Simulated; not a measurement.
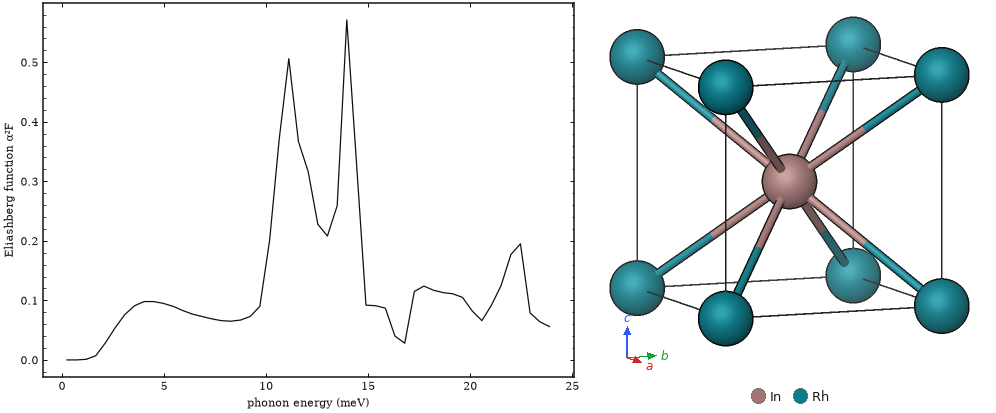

Eliashberg function α²F against phonon energy for InRh, space group Pm-3m (No. 221). The cell is drawn beside the plot.

The strongest peak lies near 13.9 meV, with others near 11.1, 17.7 and 22.5 meV; the spectrum ends near 24.1 meV.

Method: plane-wave density functional theory, PAW datasets, Methfessel-Paxton smearing 0.2 eV: Eliashberg function alpha2F from a displaced supercell, averaged over each step of the axis. Level: PBE, no spin polarisation.

- PAW set: soft_2
- wave cutoff: 420 eV
- k mesh: 10×10×10
- supercell: (2, 2, 2)
- fine mesh: 20×20×20

Cell as given: a = 3.237 Å, b = 3.237 Å, c = 3.237 Å, α = 90.00°, β = 90.00°, γ = 90.00°; 2 atoms.

Keep in mind: no spin-orbit coupling, which matters for these elements; not converged in the fine mesh; small supercell, couplings not converged in it.

Timing: the PBE phonon run behind this took 20 s of wall time on 8 threads of Intel Xeon 6975P-C (Granite Rapids), with a peak memory of 2.3 GiB. The host was shared, so the time is rough. The program was a development build.
